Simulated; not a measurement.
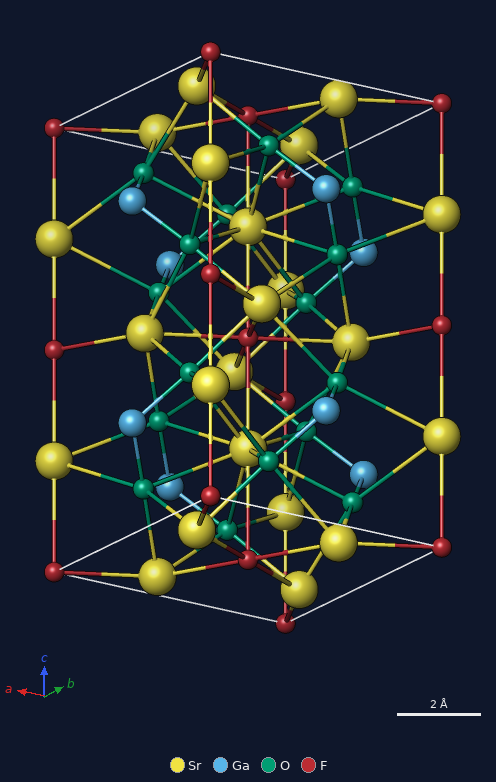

**Figure 1.** The input geometry (ball-and-stick view of the cell 2 times as large as that of the calculation, set on its symmetry axes, seen at an oblique angle).

Field-gradient calculation of Sr₃GaO₄F

- system: Sr₃GaO₄F (18 atoms in the cell)
- method: DFT, PBE, plane waves, PAW, no spin polarisation

The structure derives from a Materials Project entry. Figures and captions count atoms from 1; the log counts them from 0 in places.

The input:
```yaml
crystal:
  lattice:
    - [-3.38532888, 3.38532888, 5.70103344]
    - [3.38532888, -3.38532888, 5.70103344]
    - [3.38532888, 3.38532888, -5.70103344]
  atoms:
    - { symbol: Sr, position: [0.833773285, 0.333773285, 0.16754657] }
    - { symbol: Sr, position: [0.333773285, 0.166226715, 0.5] }
    - { symbol: Sr, position: [0.666226715, 0.833773285, 0.5] }
    - { symbol: Sr, position: [0.166226715, 0.666226715, 0.83245343] }
    - { symbol: Sr, position: [0.25, 0.25, 0.0] }
    - { symbol: Sr, position: [0.75, 0.75, 0.0] }
    - { symbol: Ga, position: [0.75, 0.25, 0.5] }
    - { symbol: Ga, position: [0.25, 0.75, 0.5] }
    - { symbol: O, position: [0.49649916, 0.99649916, 0.20394762] }
    - { symbol: O, position: [0.20744846, 0.70744846, 0.20394762] }
    - { symbol: O, position: [0.50350084, 0.00350084, 0.79605238] }
    - { symbol: O, position: [0.00350084, 0.20744846, 0.5] }
    - { symbol: O, position: [0.70744846, 0.50350084, 0.5] }
    - { symbol: O, position: [0.99649916, 0.79255154, 0.5] }
    - { symbol: O, position: [0.29255154, 0.49649916, 0.5] }
    - { symbol: O, position: [0.79255154, 0.29255154, 0.79605238] }
    - { symbol: F, position: [0.5, 0.5, 0.0] }
    - { symbol: F, position: [0.0, 0.0, 0.0] }
kpoints:
  mp_grid: { grid: [5, 5, 5] }
scf:
  occupations: { method: fermi_dirac, width: 0.02 }
  mixing: { algorithm: anderson, beta: 0.2, ndim: 16 }
hamiltonian:
  xc: pbe
  pseudopotentials: { kind: paw }
output:
  forces: true
  stress: true
  populations: true
  efg:
    quadrupole_moments_barn: { Sr: 0.305, Ga: 0.107, O: -0.02558 }
    contact_densities: true
basis:
  ecutwfc: "40.4 Ry"
```

Hardware: 1 thread of an x86-64 CPU, shared host.

Launch command:
```bash
dft run input.yaml --threads 1 --pin off --max-ram 3072MiB --backend cpu --events-out ev --progress --plain --runs-dir out
```

The program's output:
```
Sr: output.efg is read without spin–orbit coupling, which moves field gradients at and beside such atoms by some per cent and up to a factor of two; PAW files take it under magnetization.noncollinear and magnetization.spin_orbit
Engine: dft, x86_64-unknown-linux-gnu
Pseudopotentials: kind: paw
Pseudopotential: Sr, paw, valence charge 10, recommended cutoff 420 eV (normal), Sr.paw
Pseudopotential: Ga, paw, valence charge 13, recommended cutoff 420 eV (normal), Ga.paw
Pseudopotential: O, paw, valence charge 6, recommended cutoff 420 eV (normal), O.paw
Pseudopotential: F, paw, valence charge 7, recommended cutoff 420 eV (normal), F.paw
Functional definition: PBE
  parameter kappa = 0.804
  parameter beta = 0.06672455060314922
  exchange = pbe_x(kappa = kappa, mu = beta*pi^2/3)
  correlation = pbe_c(beta = beta)
Crystal: 18 atoms, lattice volume = 261.346 Å³
Basis set: ecut = 549.6700021689576 eV, 7633 PW (Γ), exchange–correlation on 120×120×120 points (8 copies of the dense FFT grid, shifted against one another)
Bands: 92, of which v1, the nominal top of the filled ones, is band 74 counted from 1 (73 counted from 0)
Symmetry: 16 space group operations
Space group: I4/mcm (ITA 140), of the structure as read, at distance tolerance 6.4e-5 Å
k-points: 18 of 125
Non-local potential: Sr, projectors of the file, l = 0: 3, l = 1: 2, l = 2: 2
Non-local potential: Ga, projectors of the file, l = 0: 2, l = 1: 2, l = 2: 3, l = 3: 1
Non-local potential: O, projectors of the file, l = 0: 2, l = 1: 2, l = 2: 1
Non-local potential: F, projectors of the file, l = 0: 2, l = 1: 2, l = 2: 1
PAW form: soft (Blöchl's): semilocal exchange-correlation on the pseudo side does not see the compensation charge
PAW one-centre angular grid: Sr, 110 points (default); XC on 64 Gauss nodes
PAW one-centre angular grid: Ga, 590 points (default); XC on 64 Gauss nodes
PAW one-centre angular grid: O, 110 points (default); XC on 64 Gauss nodes
PAW one-centre angular grid: F, 110 points (default); XC on 64 Gauss nodes
Initial density: superposition of atomic densities (neutral atoms: chi_scale 0, normalization atom), corrected by the library's trained network
Initial wavefunctions: pseudopotential atomic-orbital guess
Functional: x = pbe(κ = 0.804, μ = 0.2195149727645171), c = pbe(β = 0.06672455060314922)
SCF iter   1: F=—  HF=-35011.644002 eV  |F-HF|=—  |Δ(HF+E_count)|=         —  Δρ=2.00e-3  dr2=8.37e-3  ethr=1.77e-3  ⟨swp⟩=9.0  Hψ=8862  notcnv=0  defer=58
preconditioner: auto → Resta (q_TF=auto, 2.482 Å⁻¹)  ε∞=3.8  [insulator: Δε(μ)=3.948 eV  Ē_g=15.909 eV  σ=0.020 eV  W_gap=1.00  n_scr=60 (ndim 16)  ℏωp=26.8 eV  f_vac=0.000  D(μ)=0.00/eV (n_scr^D=0)  ε∞_Penn≈3.8]
SCF iter   2: F=—  HF=-35011.645605 eV  |F-HF|=—  |Δ(HF+E_count)|=   1.60e-3  Δρ=1.05e-3  dr2=2.85e-3  ethr=5.66e-6  ⟨swp⟩=2.8  Hψ=3447  notcnv=0  defer=179  κ⁻¹=1.0e0(r=1)
SCF iter   3: F=—  HF=-35011.645827 eV  |F-HF|=—  |Δ(HF+E_count)|=   2.22e-4  Δρ=7.08e-4  dr2=1.35e-3  ethr=1.93e-6  ⟨swp⟩=2.0  Hψ=1569  notcnv=0  defer=179  κ⁻¹=2.8e-2(r=2)
SCF iter   4: F=—  HF=-35011.646198 eV  |F-HF|=—  |Δ(HF+E_count)|=   3.70e-4  Δρ=4.36e-4  dr2=4.15e-4  ethr=9.15e-7  ⟨swp⟩=2.0  Hψ=1869  notcnv=0  defer=179  κ⁻¹=6.1e-4(r=3)
SCF iter   5: F=—  HF=-35011.646211 eV  |F-HF|=—  |Δ(HF+E_count)|=   1.35e-5  Δρ=1.45e-4  dr2=2.78e-5  ethr=2.81e-7  ⟨swp⟩=2.0  Hψ=2674  notcnv=0  defer=179  κ⁻¹=1.4e-5(r=4)
SCF iter   6: F=—  HF=-35011.646090 eV  |F-HF|=—  |Δ(HF+E_count)|=   1.21e-4  Δρ=1.06e-4  dr2=1.43e-5  ethr=1.88e-8  ⟨swp⟩=2.0  Hψ=2311  notcnv=0  defer=179  κ⁻¹=1.1e-5(r=5)
SCF iter   7: F=—  HF=-35011.646105 eV  |F-HF|=—  |Δ(HF+E_count)|=   1.56e-5  Δρ=2.58e-5  dr2=8.50e-7  ethr=9.66e-9  ⟨swp⟩=2.0  Hψ=2363  notcnv=0  defer=179  κ⁻¹=3.2e-7(r=6)
SCF iter   8: F=—  HF=-35011.646106 eV  |F-HF|=—  |Δ(HF+E_count)|=   3.08e-7  Δρ=1.45e-5  dr2=3.56e-7  ethr=5.74e-10  ⟨swp⟩=2.3  Hψ=2632  notcnv=0  defer=179  κ⁻¹=1.6e-7(r=7)
SCF iter   9: F=-35011.646106 eV  HF=-35011.646106 eV  |F-HF|=1.32e-8  |Δ(HF+E_count)|=   2.34e-7  Δρ=4.41e-6  dr2=3.53e-8  ethr=6.76e-11  ⟨swp⟩=13.7  Hψ=10127  notcnv=0
SCF 1 converged in 9 iterations: F = -35011.646106 eV  dr2 = 3.53e-8
  greatest PAW one-centre occupation: 0.996 electrons in one spin orbital (limit 2), on the Ga atom at site 7 (counted from 0), in its partial waves of l = 2
```

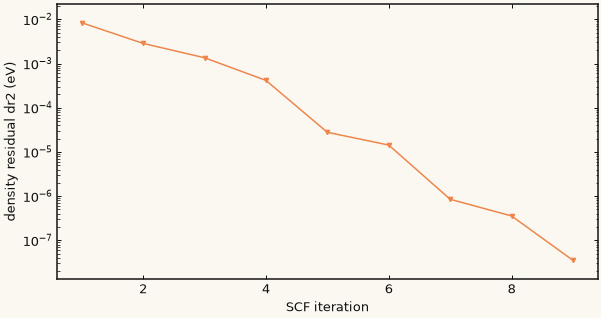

**Figure 2.** Convergence of the self-consistent field: density residual dr2 against the SCF iteration. The residual falls at every step.

```
SCF converged after 9 iterations
Stability not checked: this state was not tested for a lower state beside it, because the mixer in use, unlike msr1, does not test its closes by its own steps (another_mixer; see scf.mixing.algorithm and scf.lower_state_search)
Free energy (F): -35011.646106 eV
Harris-Foulkes:  -35011.646106 eV  (|F-HF|=1.32e-8)
Internal energy: -35011.646106 eV  (E = F + TS)
E sigma→0 (E₀):  -35011.646106 eV
Fermi energy:    10.081969 eV
--- Per-component energies (eV) ---
  E_band       = -431.133259
  E_kinetic    = 3531.705589
  E_local      = -11095.092857  (includes V_loc(G=0)·N_el)
  E_nonlocal   = 2608.150771
  E_hartree    = 4046.025445
  E_xc         = -1939.687144
  E_vxc        = -2062.089292  (∫ρ·V_xc dr)
  E_paw        = -21823.943605  (= ΣΔE_a)
  E_vpaw       = -1505.872650  (= ΣTr[D̂ρ^β])
  E_aug_tail   = 0.005819  (compensation charges beyond the density's cutoff)
  E_ewald      = -10338.810124
  E_smearing   = -0.000000  (= −TS)
  E_closure    = 0.000000  (closes the sum)
  Σ components = -35011.646106   (vs F -35011.646106, Δ=0.00e0)
--- Forces (eV/Å), atoms counted from 1 ---
  atom   1  Sr    -0.04272274    -0.04272274     0.00000000
  atom   2  Sr     0.04272274    -0.04272274     0.00000000
  atom   3  Sr    -0.04272274     0.04272274     0.00000000
  atom   4  Sr     0.04272274     0.04272274     0.00000000
  atom   5  Sr     0.00000000    -0.00000000     0.00000000
  atom   6  Sr    -0.00000000     0.00000000     0.00000000
  atom   7  Ga    -0.00000000     0.00000000     0.00000000
  atom   8  Ga    -0.00000000     0.00000000     0.00000000
  atom   9  O     -0.14092166    -0.14092166    -0.17185254
  atom  10  O     -0.14092166    -0.14092166     0.17185254
  atom  11  O      0.14092166     0.14092166     0.17185254
  atom  12  O     -0.14092166     0.14092166     0.17185254
  atom  13  O      0.14092166    -0.14092166     0.17185254
  atom  14  O      0.14092166    -0.14092166    -0.17185254
  atom  15  O     -0.14092166     0.14092166    -0.17185254
  atom  16  O      0.14092166     0.14092166    -0.17185254
  atom  17  F      0.00000000    -0.00000000    -0.00000000
  atom  18  F      0.00000000     0.00000000     0.00000000
  max |Σ_I F_I| component: 5.55e-17 eV/Å
--- Stress (GPa, compression-positive) ---
        2.771314      -0.000000      -0.000000
       -0.000000       2.771314       0.000000
       -0.000000      -0.000000       2.863879
  P = ⅓ Tr σ = 2.8022 GPa (28.022 kbar)
--- PAW observables at the nuclei: V_zz in 10²¹ V/m², potentials from the cell's mean, atoms counted from 1 ---
  atom   1  Sr V_zz =    +2.013019   η = 0.6336   by run symmetry: allowed   C_q = +14.8457 MHz
            electrostatic potential = -5511.674469 V   contact ρ = 401065.186883 e/Å³
  atom   2  Sr V_zz =    +2.013019   η = 0.6336   by run symmetry: allowed   C_q = +14.8457 MHz
            electrostatic potential = -5511.674469 V   contact ρ = 401065.186883 e/Å³
  atom   3  Sr V_zz =    +2.013019   η = 0.6336   by run symmetry: allowed   C_q = +14.8457 MHz
            electrostatic potential = -5511.674469 V   contact ρ = 401065.186883 e/Å³
  atom   4  Sr V_zz =    +2.013019   η = 0.6336   by run symmetry: allowed   C_q = +14.8457 MHz
            electrostatic potential = -5511.674469 V   contact ρ = 401065.186883 e/Å³
  atom   5  Sr V_zz =    +4.216589   η = 0.0000   by run symmetry: allowed   C_q = +31.0968 MHz
            electrostatic potential = -5510.470148 V   contact ρ = 401062.473865 e/Å³
  atom   6  Sr V_zz =    +4.216589   η = 0.0000   by run symmetry: allowed   C_q = +31.0968 MHz
            electrostatic potential = -5510.470148 V   contact ρ = 401062.473865 e/Å³
  atom   7  Ga V_zz =    -4.339166   η = 0.0000   by run symmetry: allowed   C_q = -11.2265 MHz
            electrostatic potential = -4133.846996 V   contact ρ = 187392.865285 e/Å³
  atom   8  Ga V_zz =    -4.339166   η = 0.0000   by run symmetry: allowed   C_q = -11.2265 MHz
            electrostatic potential = -4133.846996 V   contact ρ = 187392.865285 e/Å³
  atom   9  O  V_zz =    +4.788958   η = 0.4800   by run symmetry: allowed   C_q = -2.9621 MHz
            electrostatic potential = -625.748537 V   contact ρ = 2157.084435 e/Å³
  atom  10  O  V_zz =    +4.788958   η = 0.4800   by run symmetry: allowed   C_q = -2.9621 MHz
            electrostatic potential = -625.748537 V   contact ρ = 2157.084435 e/Å³
  atom  11  O  V_zz =    +4.788958   η = 0.4800   by run symmetry: allowed   C_q = -2.9621 MHz
            electrostatic potential = -625.748537 V   contact ρ = 2157.084435 e/Å³
  atom  12  O  V_zz =    +4.788958   η = 0.4800   by run symmetry: allowed   C_q = -2.9621 MHz
            electrostatic potential = -625.748537 V   contact ρ = 2157.084435 e/Å³
  atom  13  O  V_zz =    +4.788958   η = 0.4800   by run symmetry: allowed   C_q = -2.9621 MHz
            electrostatic potential = -625.748537 V   contact ρ = 2157.084435 e/Å³
  atom  14  O  V_zz =    +4.788958   η = 0.4800   by run symmetry: allowed   C_q = -2.9621 MHz
            electrostatic potential = -625.748537 V   contact ρ = 2157.084435 e/Å³
  atom  15  O  V_zz =    +4.788958   η = 0.4800   by run symmetry: allowed   C_q = -2.9621 MHz
            electrostatic potential = -625.748537 V   contact ρ = 2157.084435 e/Å³
  atom  16  O  V_zz =    +4.788958   η = 0.4800   by run symmetry: allowed   C_q = -2.9621 MHz
            electrostatic potential = -625.748537 V   contact ρ = 2157.084435 e/Å³
  atom  17  F  V_zz =    +0.576102   η = 0.0000   by run symmetry: allowed
            electrostatic potential = -740.921214 V   contact ρ = 3126.798806 e/Å³
  atom  18  F  V_zz =    +0.576102   η = 0.0000   by run symmetry: allowed
            electrostatic potential = -740.921214 V   contact ρ = 3126.798806 e/Å³
--- Band table (eV; the first three rows and the last of 18) ---
  k-point 0: bands = ["-25.0652", "-25.0595", "-24.2993", "-24.1793", "-24.1495", "-24.1495", "-14.4245", "-14.2713", "-8.8192", "-8.7216", "-8.4175", "-8.3905", "-8.3905", "-8.3200", "-8.3200", "-8.2704", "-7.1279", "-7.0200", "-6.9856", "-6.9856", "-6.7455", "-6.7455", "-6.4943", "-6.3385", "-6.2849", "-6.2849", "-6.1914", "-6.1132", "-6.1132", "-6.0677", "-6.0427", "-5.8559", "-5.8559", "-5.6536", "-4.1388", "-4.1356", "-4.0691", "-4.0547", "-3.7991", "-3.7683", "-3.6985", "-3.6985", "-3.6792", "-3.6792", "3.5138", "3.5796", "3.7138", "3.7138", "3.7236", "4.2596", "4.4314", "4.4314", "4.8590", "5.5652", "5.5652", "5.5946", "5.7301", "5.7301", "6.2028", "6.5346", "6.9116", "7.1269", "7.3575", "7.3586", "7.3586", "7.3886", "7.4012", "7.4012", "7.4243", "7.4709", "7.4709", "7.9201", "7.9201", "7.9518", "12.0265", "13.9126", "13.9794", "14.1047", "14.1047", "14.1617", "14.5496", "14.5496", "14.5756", "15.0528", "15.1821", "15.2018", "15.3738", "15.3738", "15.9705", "16.2160", "16.6341", "16.6924"]
  k-point 1: bands = ["-25.0642", "-25.0601", "-24.2813", "-24.2049", "-24.1513", "-24.1411", "-14.4011", "-14.2955", "-8.7965", "-8.6781", "-8.6337", "-8.5759", "-8.3109", "-8.3016", "-8.2151", "-8.0471", "-7.1155", "-7.0445", "-7.0005", "-6.9798", "-6.8384", "-6.7814", "-6.4105", "-6.3293", "-6.3064", "-6.2489", "-6.1998", "-6.1140", "-6.1056", "-6.0579", "-6.0085", "-5.8508", "-5.8403", "-5.7127", "-4.1325", "-4.1300", "-4.0649", "-4.0550", "-3.8261", "-3.8061", "-3.7229", "-3.7144", "-3.7083", "-3.6793", "3.5125", "3.5461", "3.7659", "3.7948", "3.9184", "4.2377", "4.2789", "4.4064", "5.0728", "5.4231", "5.5302", "5.5526", "5.6511", "5.8529", "6.5548", "6.6928", "6.9891", "7.0173", "7.0223", "7.1686", "7.2624", "7.3155", "7.3550", "7.3654", "7.4611", "7.5388", "7.6465", "7.7469", "7.8957", "7.9264", "12.6002", "13.5753", "13.8010", "14.1388", "14.2568", "14.2922", "14.5980", "14.6937", "14.7490", "15.1232", "15.1657", "15.2200", "15.3650", "15.5403", "15.5514", "16.1703", "16.1820", "16.3702"]
  k-point 2: bands = ["-25.0627", "-25.0610", "-24.2443", "-24.2318", "-24.1543", "-24.1498", "-14.3626", "-14.3339", "-8.8846", "-8.8844", "-8.4929", "-8.4124", "-8.2715", "-8.2593", "-8.1556", "-8.0842", "-7.0852", "-7.0523", "-7.0318", "-7.0151", "-6.9726", "-6.8040", "-6.3937", "-6.3709", "-6.2675", "-6.1453", "-6.1398", "-6.1151", "-6.0826", "-6.0578", "-5.8896", "-5.8741", "-5.8461", "-5.8254", "-4.1222", "-4.1209", "-4.0590", "-4.0563", "-3.8755", "-3.8507", "-3.7744", "-3.7604", "-3.7241", "-3.6798", "3.3642", "3.5729", "3.8255", "3.9089", "4.0820", "4.2097", "4.2803", "4.3708", "5.3806", "5.4536", "5.5389", "5.5726", "5.5898", "5.9901", "6.5194", "6.8852", "6.9742", "6.9939", "7.0764", "7.1182", "7.1510", "7.2034", "7.2228", "7.3059", "7.3609", "7.4140", "7.5136", "7.5273", "7.9411", "8.0744", "13.3486", "13.6283", "13.8005", "13.9316", "14.3167", "14.4559", "14.6143", "14.7108", "14.7456", "14.7692", "15.2195", "15.2391", "15.2647", "15.4567", "15.7218", "15.8031", "16.1433", "16.5418"]
  k-point 17: bands = ["-25.0626", "-25.0605", "-24.2914", "-24.1966", "-24.1478", "-24.1440", "-14.3959", "-14.3000", "-8.9808", "-8.9657", "-8.5637", "-8.4964", "-8.1763", "-8.1094", "-8.0472", "-8.0310", "-7.1676", "-7.0017", "-6.9879", "-6.9644", "-6.9077", "-6.8925", "-6.4548", "-6.3264", "-6.2820", "-6.2306", "-6.1859", "-6.0989", "-6.0696", "-6.0636", "-5.9801", "-5.8173", "-5.8131", "-5.6309", "-4.1339", "-4.1333", "-4.0785", "-4.0650", "-3.9389", "-3.9189", "-3.7641", "-3.7571", "-3.7568", "-3.7489", "3.2880", "3.5011", "3.8151", "3.8429", "4.1152", "4.2014", "4.3513", "4.3553", "5.5658", "5.7187", "5.7582", "5.9491", "6.0718", "6.1190", "6.4048", "6.6832", "6.7184", "6.9843", "6.9897", "7.0236", "7.0506", "7.1371", "7.1831", "7.2457", "7.2662", "7.2756", "7.3936", "7.4695", "8.0069", "8.0540", "13.3601", "13.5164", "13.7196", "14.3563", "14.4794", "14.5657", "14.8426", "14.8812", "15.0349", "15.2321", "15.3149", "15.4049", "15.5568", "15.6817", "15.7052", "15.9337", "16.0660", "16.1325"]
--- Löwdin populations: 18 sites ---
  site symbol       q [e]
     0     Sr      8.2423
     1     Sr      8.2423
     2     Sr      8.2423
     3     Sr      8.2423
     4     Sr      8.2272
     5     Sr      8.2272
     6     Ga     12.3806
     7     Ga     12.3806
     8      O      7.0714
     9      O      7.0714
    10      O      7.0714
    11      O      7.0714
    12      O      7.0714
    13      O      7.0714
    14      O      7.0714
    15      O      7.0714
    16      F      7.7546
    17      F      7.7546
  spilling = 0.011722 (of n_electrons = 148.000000)
```

File populations.tsv:
```
# site	symbol	l	j	q
# orbitals = lowdin
# n_electrons = 148.000000
# spilling = 0.011722
0	Sr	0_4S	-	1.933064
0	Sr	0_5S	-	0.345796
0	Sr	1_4P	-	5.963458
1	Sr	0_4S	-	1.933064
1	Sr	0_5S	-	0.345796
1	Sr	1_4P	-	5.963458
2	Sr	0_4S	-	1.933064
2	Sr	0_5S	-	0.345796
2	Sr	1_4P	-	5.963458
3	Sr	0_4S	-	1.933064
3	Sr	0_5S	-	0.345796
3	Sr	1_4P	-	5.963458
4	Sr	0_4S	-	1.941946
4	Sr	0_5S	-	0.316409
4	Sr	1_4P	-	5.968891
5	Sr	0_4S	-	1.941946
5	Sr	0_5S	-	0.316409
5	Sr	1_4P	-	5.968891
6	Ga	0_4S	-	0.823125
6	Ga	1_4P	-	1.574275
6	Ga	2_3D	-	9.983184
7	Ga	0_4S	-	0.823125
7	Ga	1_4P	-	1.574275
7	Ga	2_3D	-	9.983184
8	O	0_2S	-	1.784629
8	O	1_2P	-	5.286747
9	O	0_2S	-	1.784629
9	O	1_2P	-	5.286747
10	O	0_2S	-	1.784629
10	O	1_2P	-	5.286747
11	O	0_2S	-	1.784629
11	O	1_2P	-	5.286747
12	O	0_2S	-	1.784629
12	O	1_2P	-	5.286747
13	O	0_2S	-	1.784629
13	O	1_2P	-	5.286747
14	O	0_2S	-	1.784629
14	O	1_2P	-	5.286747
15	O	0_2S	-	1.784629
15	O	1_2P	-	5.286747
16	F	0_2S	-	1.935029
16	F	1_2P	-	5.819540
17	F	0_2S	-	1.935029
17	F	1_2P	-	5.819540
```

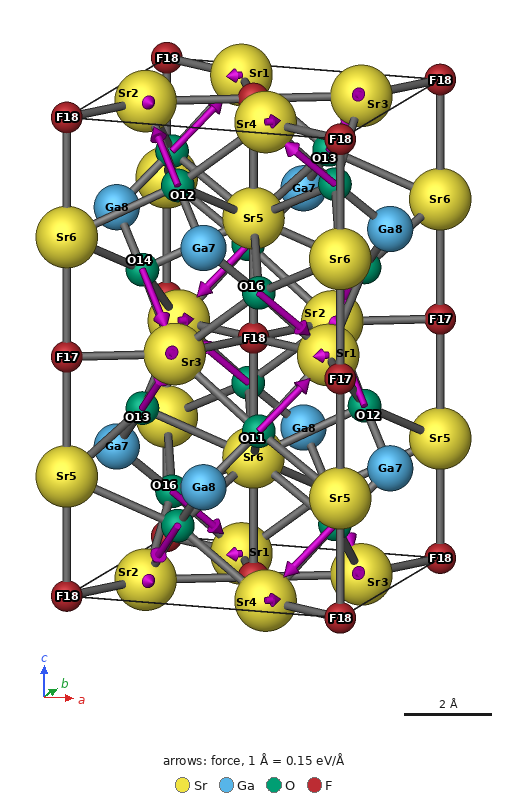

**Figure 3.** Forces on the atoms as pink arrows (ball-and-stick view of the cell 2 times as large as that of the calculation, set on its symmetry axes, seen slightly off an axis; atoms are numbered from 1 in the order of the input). The largest act on all 8 O atoms (0.26 eV/Å). The geometry is not a stationary point of this energy.

Key numbers:

```csv
quantity,value
outcome,converged
space group (tolerance 0.01 Å),I4/mcm (140)
electrons treated,148
free energy,−35011.6461 eV
Fermi energy,10.082 eV
gap on the k-point mesh,3.95 eV
pressure,2.80 GPa
field gradient V_zz (10²¹ V/m²),"Sr 2.01, Sr 2.01, Sr 2.01, Sr 2.01, Sr 4.22, Sr 4.22, Ga −4.34, Ga −4.34 (the first 8 of 18 sites)"
largest force (length of the vector),0.263 eV/Å
wall time,56 s
peak memory,1 GiB
```

Settings chosen away from the usual ones: scf.mixing.algorithm = "anderson", scf.mixing.beta = 0.2, scf.mixing.ndim = 16, basis.ecutwfc = "40.4 Ry". The program warns: the field gradients leave out spin–orbit coupling.
